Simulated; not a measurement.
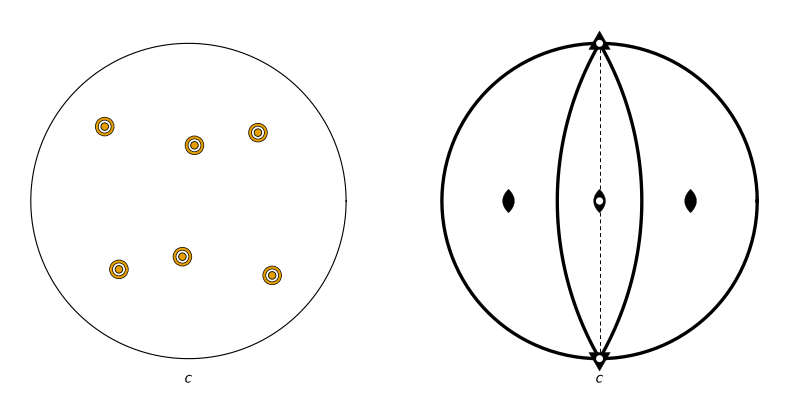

Stereographic projection: filled dots lie in the upper hemisphere, open rings in the lower; heavy lines are mirror planes (a heavy rim: a mirror in the plane of the page); lens, triangle, square and hexagon are 2-, 3-, 4- and 6-fold axes, a lens in an open square is −4, a triangle in an open hexagon −6; thin dashed diameters join the ends of axes that lie in the page; a small open circle marks inversion. The b axis points at the viewer. Left: one general form; right: the symmetry elements. Computed from the symmetry operations of a computed or model structure of composition C.

### Which point group is this?

-3m (D3d), order 12, trigonal system: one threefold axis, three twofold axes, three mirror planes, an inversion centre.

### Can such a crystal be piezoelectric, pyroelectric or chiral?

It is centrosymmetric, so neither piezoelectric nor pyroelectric; it is not chiral.

Run time: the PBE-D3(BJ) relaxation behind this (4 atoms in its input) needed 18 s on 2 threads of AMD EPYC 7R13 (Zen 3), with a peak memory of 0.39 GiB. The host was shared, and the program was a development build.
